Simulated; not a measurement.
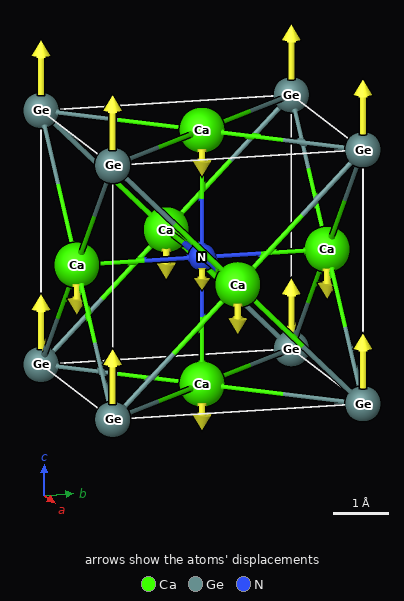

Lattice vibrations of crystalline Ca₃GeN, at the zone centre. The optical levels lie at 111 (×3), 133 (×3), 251 (×3), 327 (×3) cm⁻¹. One mode is drawn. The yellow arrows are the displacements of the atoms (eigenvector over the root of the mass), of arbitrary overall length and sign. A ball-and-stick model of the cell of the calculation, seen slightly off an axis.

Level of theory: DFT PBE, scalar-relativistic, plane waves, PAW. Settings: plane-wave cutoff 420 eV; k-point mesh 8 × 8 × 8; occupations fermi dirac; smearing width 0.15 eV; no spin polarisation.

The frequencies depend somewhat on the k-mesh and the smearing.

Which of these frequencies is the drawn mode's?

The level at 111 cm⁻¹. This is the T₁u mode (triply degenerate; one member of the set is drawn), the lowest optical level, infrared-active by symmetry. The Ge sublattice moves against the Ca and N sublattices, along c; the kinetic energy is shared as Ge 65 %, Ca 33 %, N 2 %. The crystal is a metal, so free carriers screen the infrared response.

Cost: the PBE phonon run behind this took 6.8 min of wall time on one thread of AMD EPYC 9R45 (Zen 5), with a peak memory of 1.4 GiB. Command: `dft run input.yaml --threads 1 --pin off --max-ram 2560MiB --backend cpu --events-out ev --progress --plain --runs-dir out`. The host was shared, and the program was a development build.
